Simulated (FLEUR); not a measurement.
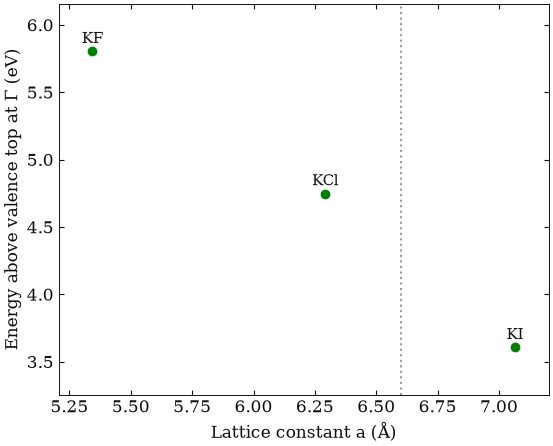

Lowest conduction level at Γ, counted from the valence-band top at Γ, for four rocksalt crystals against the lattice constant, each in its database cell. All by FLEUR with LDA, without spin-orbit coupling, no moments; potentials: all-electron.

```csv
compound,a (Å),k mesh,Γ (eV)
KF,5.344,9×9×9,5.80
KCl,6.293,7×7×7,4.75
KI,7.066,7×7×7,3.61
```

### KBr (a = 6.600 Å, dotted line) is left out. Estimate its value at Γ.

A straight line through the other values at Γ gives 4.25 eV. The run gives 4.03 eV at Γ, so the line misses by 0.22 eV: a straight line in the lattice constant doesn't capture this level.

### How does the value at Γ change from F to I?

KF 5.80, KCl 4.75, KBr 4.03 and KI 3.61 eV: it falls at each step to the heavier element.

LDA, GGA and most meta-GGA functionals understate gaps. Spin-orbit coupling is left out, which matters for I and Br. The cells aren't all at rest for this functional, so they lie at different pressures.

Timing: 4 timed runs behind this (LDA band structure; inputs of 2 atoms) needed 22 to 67 s of wall time each, on one thread of various Arm Neoverse and Intel Xeon processors. Launch command: `inpgen -f crystal.txt -profile fastHighL; fleur_MPI; fleur_MPI (bands)`. The hosts were shared with other jobs.
